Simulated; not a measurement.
Single-point calculation, with input and output: Ni (part 1 of 3)

Ni (Fm-3m, 3 atoms in the cell), computed with DFT, LDA, PAW, plane waves, scalar-relativistic.

The structure derives from an entry of the Crystallography Open Database. It belongs to a series of runs on one base structure; here: flat spiral with wave vector (0 1 0) of the cell. Figures and captions count atoms from 1; the log counts them from 0 in places.

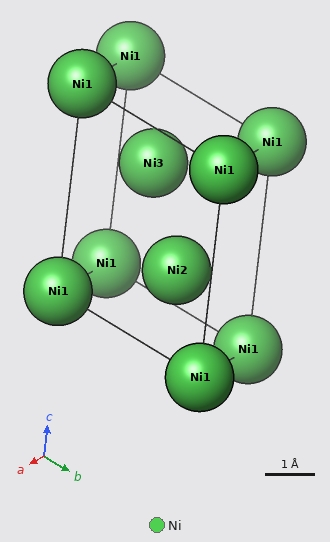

*The input geometry (spheres-only view of the reduced cell, seen slightly off an axis; atoms are numbered from 1 in the order of the input).*

Summary:

- outcome: converged
- space group (tolerance 0.01 Å): Fm-3m (225)
- electrons treated: 54
- free energy: −17319.9466 eV
- Fermi energy: 17.231 eV
- net moment of the cell: 0.00 μB
- integrated absolute moment: 0.00 μB
- pressure: −19.83 GPa
- largest force (length of the vector): under 0.001 eV/Å
- hardware: 4 threads of Arm Neoverse V2, 24 GiB of memory available, shared host
- wall time: 1.8 min (CPU time 7.3 min)
- peak memory: 0.72 GiB

Notes:

The electronic state found may not be the lowest one. The program warns: a screening estimate came out negative during mixing; starting moments were lost or changed; the k-point mesh lowers the symmetry that the run can use. The cell is under a tension of 19.8 GPa at this level, so it is not at its volume of zero pressure.

Input file:
```yaml
crystal:
  lattice:
    - [1.76735, 1.76735, 3.5347]
    - [3.5347, 1.76735, 1.76735]
    - [3.5347, 5.30205, 1.76735]
  atoms:
    - { symbol: Ni, position: [0.0, 0.0, 0.0], spin: 2.0, spin_axis: [2.0, 0.0, 0.0] }
    - { symbol: Ni, position: [0.3333333, 0.6666667, 0.6666667], spin: 2.0, spin_axis: [-0.998, -1.733, 0.0] }
    - { symbol: Ni, position: [0.6666667, 0.3333333, 0.3333333], spin: 1.999, spin_axis: [-0.992, 1.736, 0.0] }
hamiltonian:
  xc: lda
  pseudopotentials: { kind: paw }
basis:
  ecutwfc: 420
kpoints:
  mp_grid: { grid: [6, 8, 5] }
scf:
  occupations: { method: fermi_dirac, width: 0.1 }
  lower_state_search: "off"
  max_iter: 150
output:
  forces: true
  stress: true
  write_density: true
  write_potential: true
  elf: true
  volumetric_format: npy
magnetization:
  noncollinear: true
```

Launch command:
```bash
dft run input.yaml --threads 4 --pin off --max-ram 9216MiB --backend cpu --events-out ev --progress --plain --runs-dir out
```

Log:
```
Warning: crystal.symmetry: narrowed to the stabiliser of the k-point mesh — unitary ops 4 → 1, anti-unitary 4 → 1; excluded 6 operations that carry a point of the 6×8×5 mesh (shift [0, 0, 0]) off the mesh (the run samples exactly the mesh kpoints.mp_grid names, as under crystal.symmetry.detect: false, and its converged state has the mesh's symmetry, not the crystal's; ε∞, the Born charges and the force constants of a linear response (`dielectric:` by the response, `phonons.method: dfpt`) are averaged over those of the crystal's operations that the state keeps within a tolerance, where `mesh_tensors`, `unaveraged_element` or `gamma_mean_max_change_ev_ang2` stands beside them; a row that `dielectric.field_direction` solves alone is averaged likewise, with nothing beside; a Γ-centred mesh of equal divisions is mapped onto itself by every operation and keeps the whole group, as does a half-shifted one under kpoints.further_shifts: images)
basis.fft_grid_basis auto: the FFT boxes are laid along the combinations [[1, -1, 0], [0, 1, 0], [0, -1, 1]] of the cell's own vectors, 2.499, 4.329 and 3.535 Å long. The dense box has 18×30×24 points. Along the cell's own vectors, as sized, it would have 30×30×45, 3.12 times as many. [...]
Engine: dft, aarch64-unknown-linux-gnu
Pseudopotentials: kind: paw
Pseudopotential: Ni, paw, valence charge 18, recommended cutoff 420 eV (normal), Ni.paw
Functional definition: SPW92
  exchange = slater_x
  correlation = pw_c
Crystal: 3 atoms, lattice volume = 33.122 Å³
Basis set: ecut = 420 eV, 621 PW (Γ), FFT grids on a1−a2, a2, −a2+a3
Bands: 66, of which v1, the nominal top of the filled ones, is band 54 counted from 1 (53 counted from 0)
Symmetry: 1 space group operations + 1 with time reversal
Moments: of one size on atoms that these operations exchange, one fixing the others by the rotation that the starting moments gave each, and all in one plane where the starting moments lie in one or along one axis (crystal.symmetry.detect: false holds none)
k-points: 122 of 240 (time reversal used)
Non-local potential: Ni, projectors of the file, l = 0: 3, l = 1: 2, l = 2: 3, l = 3: 1
PAW form: soft (Blöchl's): semilocal exchange-correlation on the pseudo side does not see the compensation charge
PAW frozen core: Ni, regenerated for the run's functional, and the local potential with it (the file was generated under x = pbe(κ = 0.804, μ = 0.2195149727645171), c = pbe(β = 0.06672455060314922))
PAW one-centre angular grid: Ni, 590 points (default); XC on 64 Gauss nodes
Initial density: superposition of atomic densities (chi_scale 0.1, normalization cell)
Starting moments: Σ|m| = 5.999 μB on 3 of 3 sites
Initial wavefunctions: pseudopotential atomic-orbital guess
Functional: x = slater, c = lda
iter 1 solved again at ethr=2.06e-5 eV; its pass at ethr=3.10e-3 eV (dr2=1.12e-2 eV) is discarded
```
